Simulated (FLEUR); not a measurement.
## A series of single points on HgS

System: HgS (2 atoms in the cell).
Method: Kohn-Sham DFT of a periodic cell, LDA, all-electron, no spin polarisation (FLEUR MaX-R8.1 (later development tree)).

The 5 runs differ only in the geometry, by an even scaling of the cell at fixed fractional positions. The structure derives from a Materials Project entry.

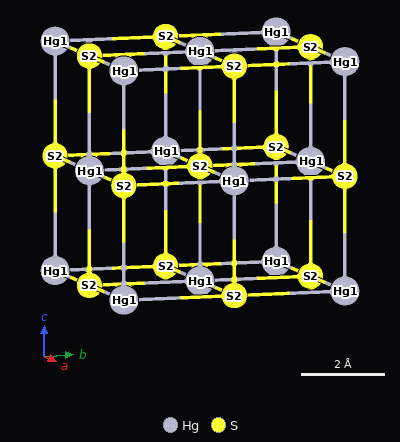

Figure 1. The structure of run 3 (ball-and-stick view of the cell 4 times as large as that of the calculation, set on its symmetry axes, seen slightly off an axis; atoms are numbered from 1 in the order of the input).

**Input of run 3**
```
<?xml version="1.0" encoding="UTF-8" standalone="no"?>
<fleurInput fleurInputVersion="0.39">
   <comment>
      HgS                                                                                                 
   </comment>
   <calculationSetup>
      <cutoffs Kmax="4.41" Gmax="13.7" GmaxXC="13.7" numbands="0"/>
      <scfLoop itmax="60" minDistance="0.00001" maxIterBroyd="15" imix="Anderson" alpha="0.05" precondParam="0.0" spinf="2.0" sdNocoIR="T"/>
      <coreElectrons ctail="T" frcor="F" kcrel="0" coretail_lmax="0"/>
      <xcFunctional name="vwn" relativisticCorrections="F"/>
      <magnetism jspins="1"/>
      <soc l_soc="F" theta="0.0" phi="0.0" spav="F"/>
      <expertModes spex="0" secvar="F"/>
      <geometryOptimization l_f="F" forcealpha="1.0" forcemix="BFGS" epsdisp="0.00001" epsforce="0.00001"/>
      <ldaU l_linMix="F" mixParam="0.05" spinf="1.0"/>
   </calculationSetup>
   <cell>
      <bzIntegration valenceElectrons="26.0" mode="hist" fermiSmearingEnergy="0.00183747">
         <kPointListSelection listName="default-1"/>
         <!-- k-points included here -->
         <xi:include xmlns:xi="http://www.w3.org/2001/XInclude" href="kpts.xml"> </xi:include>
      </bzIntegration>
      <!-- symmetry operations included here -->
      <xi:include xmlns:xi="http://www.w3.org/2001/XInclude" href="sym.xml"> </xi:include>
      <bulkLattice scale="1.0000000000">
         <bravaisMatrix>
            <row-1>    0.0000000000000000     5.2737815281193186     5.2737815281193186</row-1>
            <row-2>    5.2737815281193186     0.0000000000000000     5.2737815281193186</row-2>
            <row-3>    5.2737815281193186     5.2737815281193186     0.0000000000000000</row-3>
         </bravaisMatrix>
      </bulkLattice>
   </cell>
   <atomSpecies>
      <species name="Mercury (Hg)" element="Hg" atomicNumber="80">
         <mtSphere radius="2.52" gridPoints="859" logIncrement="0.016"/>
         <atomicCutoffs lmax="10" lnonsphr="10"/>
         <electronConfig flipSpins="F">
            <coreConfig>(1s1/2) (2s1/2) (2p1/2) (2p3/2) (3s1/2) (3p1/2) (3p3/2) (4s1/2) (3d3/2) (3d5/2) (4p1/2) (4p3/2) (4d3/2) (4d5/2) (4f5/2) (4f7/2)</coreConfig>
            <valenceConfig>(5s1/2) (5p1/2) (5p3/2) (6s1/2) (5d3/2) (5d5/2)</valenceConfig>
         </electronConfig>
         <energyParameters s="6" p="6" d="5" f="5"/>
         <lo type="SCLO" l="0" n="5" eDeriv="0"/>
         <lo type="SCLO" l="1" n="5" eDeriv="0"/>
         <lo type="SCLO" l="1" n="5" eDeriv="1"/>
         <lo type="SCLO" l="2" n="5" eDeriv="2"/>
         <lo type="SCLO" l="3" n="5" eDeriv="2"/>
      </species>
      <species name="Sulfur (S)" element="S" atomicNumber="16">
         <mtSphere radius="2.22" gridPoints="757" logIncrement="0.015"/>
         <atomicCutoffs lmax="9" lnonsphr="9"/>
         <electronConfig flipSpins="F">
            <coreConfig>(1s1/2) (2s1/2) (2p1/2) (2p3/2)</coreConfig>
            <valenceConfig>(3s1/2) (3p1/2) (3p3/2)</valenceConfig>
            <stateOccupation state="(3p1/2)" spinUp="0.666667" spinDown="0.666667"/>
            <stateOccupation state="(3p3/2)" spinUp="1.333333" spinDown="1.333333"/>
         </electronConfig>
         <energyParameters s="3" p="3" d="3" f="4"/>
         <lo type="SCLO" l="0" n="3" eDeriv="2"/>
         <lo type="SCLO" l="1" n="3" eDeriv="2"/>
         <lo type="SCLO" l="2" n="3" eDeriv="2"/>
         <lo type="SCLO" l="3" n="4" eDeriv="2"/>
      </species>
   </atomSpecies>
   <atomGroups>
      <atomGroup species="Mercury (Hg)">
         <relPos label="                   1">.0000000000 .0000000000 .0000000000</relPos>
         <force calculate="T" relaxXYZ="TTT"/>
      </atomGroup>
      <atomGroup species="Sulfur (S)">
         <relPos label="                   2">1.000/2.000 1.000/2.000 1.000/2.000</relPos>
         <force calculate="T" relaxXYZ="TTT"/>
      </atomGroup>
   </atomGroups>
   <output dos="F" band="F" slice="F">
      <checks vchk="F" cdinf="F"/>
      <bandDOS minEnergy="-.5*Htr" maxEnergy="0.5*Htr" sigma="0.015" storeEVData="T"/>
      <vacuumDOS vacdos="F" integ="F" star="F" nstars="0" locx1="0.0" locy1="0.0" locx2="0.0" locy2="0.0" nstm="0" tworkf="0.0"/>
      <unfoldingBand unfoldBand="F" supercellX="1" supercellY="1" supercellZ="1"/>
      <plotting iplot="0" polar="F">
         <plot TwoD="T" vec1="  1.0  0.0  0.0" vec2="  0.0  1.0  0.0" vec3="  0.0  0.0  1.0" zero="  0.0  0.0  0.0" file="plot"/>
      </plotting>
      <chargeDensitySlicing numkpt="0" minEigenval="0.0" maxEigenval="0.0" nnne="0" pallst="F"/>
      <specialOutput eonly="F"/>
      <moessbauerParams electricFieldGradient="T" isomerShift="T" coreHyperfine="T" valenceHyperfine="T"/>
      <magneticCircularDichroism mcd="F" energyLo="-10.0" energyUp="0.0"/>
   </output>
  <!-- We include the file relax.xml here to enable relaxations (see documentation) -->
  <xi:include xmlns:xi="http://www.w3.org/2001/XInclude" href="relax.xml"> <xi:fallback/> </xi:include>
</fleurInput>
```

Command:
```bash
inpgen -f crystal.txt -profile fastHighL; fleur_MPI
```

Lattice vectors (Å) and fractional positions of run 3:
```
   0.000000    2.790765    2.790765
   2.790765    0.000000    2.790765
   2.790765    2.790765    0.000000
Hg  0.000000  0.000000  0.000000
S   0.500000  0.500000  0.500000
```

Run 4 has the same physical settings and fractional positions; its lattice vectors (Å) are:
```
   0.000000    2.827490    2.827490
   2.827490    0.000000    2.827490
   2.827490    2.827490    0.000000
```

**Results, with one run withheld**

```tsv
run	volume per atom (Å³)	free energy per atom, from the lowest run given (meV)
1	20.431	0.00
2	20.866	10.86
3	21.736	43.45
4	22.605	?
5	23.040	113.03
```

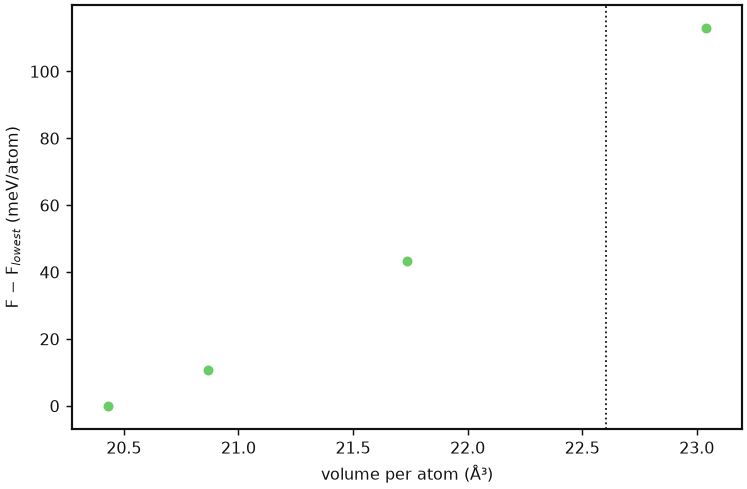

Figure 2. Free energy per atom of the runs given; the dotted line marks run 4.

Fit the runs given and predict run 4.

A quadratic polynomial in V^(−2/3) (the Birch–Murnaghan form), fitted to the 4 runs given, misses them by at most 0.09 meV per atom. With x = V^(−2/3) − 0.12941 Å⁻², it reads F = 32.554 − 10066 x + 6.0268e+05 x² (meV per atom). At run 4 it gives 87.40 meV per atom, and the run itself gives 87.58. The fit has no minimum inside this range.

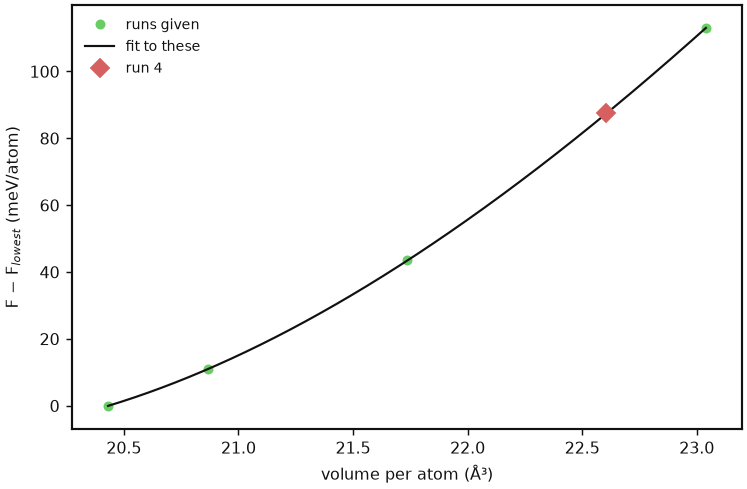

Figure 3. The fit and the withheld run.

**Output (run 4)**
```
Welcome to FLEUR        (www.flapw.de)
      MaX-Release 8.1          (www.max-centre.eu)

 ========== k-point set info ==========
 Selected k-point list: default-1
 k-point list type: mesh
 8 x 8 x 8
 Number of k points: 29

 ------------Calculation Setup---------------------------
 Number of MPI-tasks      :            1
 Number of PE/node        :            1
 Number of OMP-threads    :            1
 Most efficient MPI parallelization for:
           1          29
 Additional eigenvalue parallelization possible
 Number of basis functions:          529
 Approximate size of matrices (H+S) per k-point:         0.004 GB
 --------------------------------------------------------

 Iteration:     1   Distance:      11.57092152 me/bohr^3

 Iteration:     2   Distance:      10.50728060 me/bohr^3

 Iteration:     3   Distance:       5.58864323 me/bohr^3

 Iteration:     4   Distance:       2.65674097 me/bohr^3

 Iteration:     5   Distance:       1.02059507 me/bohr^3

 Iteration:     6   Distance:       0.71101391 me/bohr^3

 Iteration:     7   Distance:       0.23686650 me/bohr^3

 Iteration:     8   Distance:       0.05661908 me/bohr^3

 Iteration:     9   Distance:       0.04096287 me/bohr^3

 Iteration:    10   Distance:       0.00575271 me/bohr^3

 Iteration:    11   Distance:       0.00135547 me/bohr^3

 Iteration:    12   Distance:       0.00108946 me/bohr^3

 Iteration:    13   Distance:       0.00006073 me/bohr^3

 Iteration:    14   Distance:       0.00014801 me/bohr^3

 Iteration:    15   Distance:       0.00001138 me/bohr^3

 Iteration:    16   Distance:       0.00000991 me/bohr^3

 ********************************************************************
 Run finished successfully
 Stop message:
   all done
 ********************************************************************
```

Notes: Spin–orbit coupling is left out, which matters for Hg.

Time and hardware: 5 timed runs behind this (LDA equation of state; inputs of 2 atoms) took 21 to 30 s of wall time each (median 27 s), on one thread of Intel Xeon 6975P-C (Granite Rapids). The hosts were shared with other jobs, which can slow a run.
